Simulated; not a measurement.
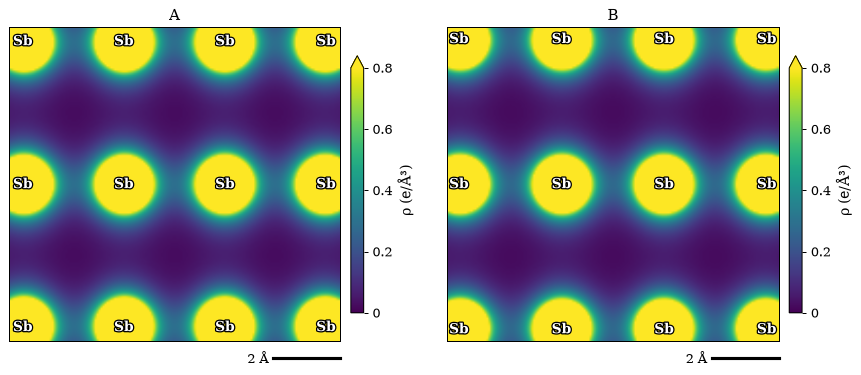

Sb. The valence charge density (pseudo) of two cells that differ in size, on the (110) plane of each (indices in the axes of the calculation cell), at one length scale and on one colour scale: B has 28.9 Å³ an atom and A 27.7.

Space group Pm-3m; computed without spin polarisation.

Level of theory: DFT r2SCAN, scalar-relativistic, plane waves, PAW.

Core electrons are frozen (PAW), and the valence fields are smoothed inside the atomic spheres.

The larger cell:

```
CELL_PARAMETERS angstrom
3.07045 0.00000 0.00000
0.00000 3.07045 0.00000
0.00000 0.00000 3.07045
ATOMIC_POSITIONS crystal
Sb 0.00000 0.00000 0.00000
```

The smaller cell: a = 3.025 Å, b = 3.025 Å, c = 3.025 Å, α = 90.00°, β = 90.00°, γ = 90.00°.

Question: What changes from the larger cell to the smaller?

Answer: From the larger cell to the smaller, the shortest Sb–Sb contact goes from 3.07 to 3.02 Å, and the density at its midpoint from 0.27 to 0.29 e/Å³; the pressure goes from 1.0 to 4.1 GPa.

Cost: of two timed runs behind this, the shorter needed 13 s of wall time and the longer 25 s, on one thread of Arm Neoverse V1. Launch command: `dft run input.yaml --threads 1 --pin off --max-ram 2560MiB --backend cpu --events-out ev --progress --plain --runs-dir out`. The hosts were shared, and the program was a development build.
